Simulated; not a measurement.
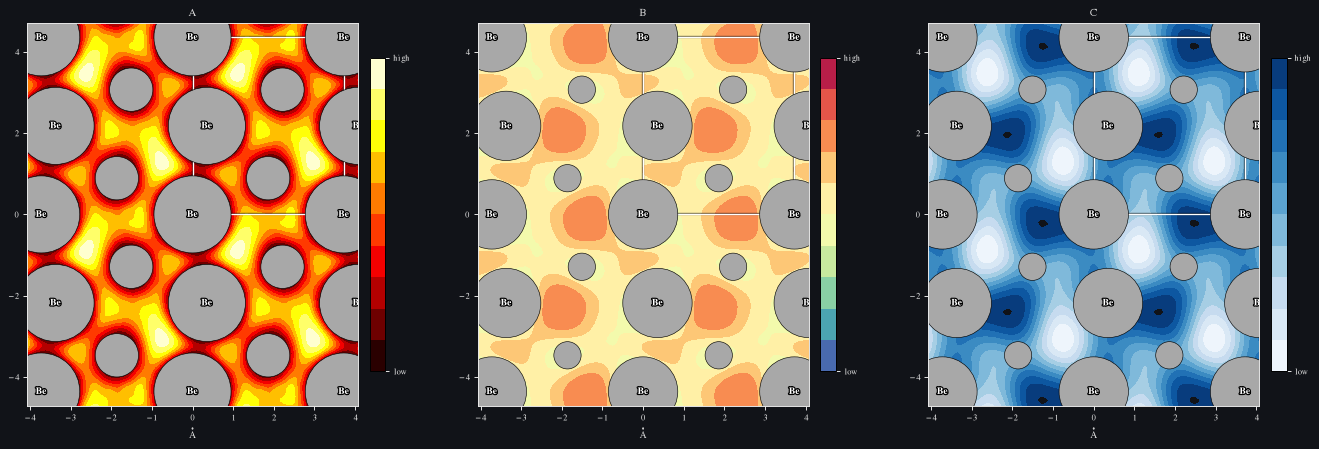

Be: 3 fields on the (101) plane of the conventional cell, with unlabelled colour scales. Grey discs cover the atomic cores.

Space group P4₂/mnm; a cell that goes back to a database of computed crystals (as listed there, or changed since), not necessarily the ambient phase.

All numbers below come from DFT, PBEsol, PAW with the program's default frozen-core files, scalar-relativistic.

Q: Match the panels to the quantities (electron localisation function, electrostatic potential energy of an electron and valence pseudo-density).

A: Panel A: electrostatic potential energy of an electron (low next to the atoms, rising into the space between them). Panel B: electron localisation function. Panel C: valence pseudo-density. From the grid: Be–Be (2.21 Å): ρ is about 0.27 e/Å³ halfway; the ELF peaks at about 0.65 between the atoms.

Timing: the run behind this (4 atoms in its input) took 2.2 s on one thread of Intel Xeon Platinum 8488C (Sapphire Rapids), with a peak memory of 0.37 GiB. The host was shared, so the time is rough. The program was a development build.
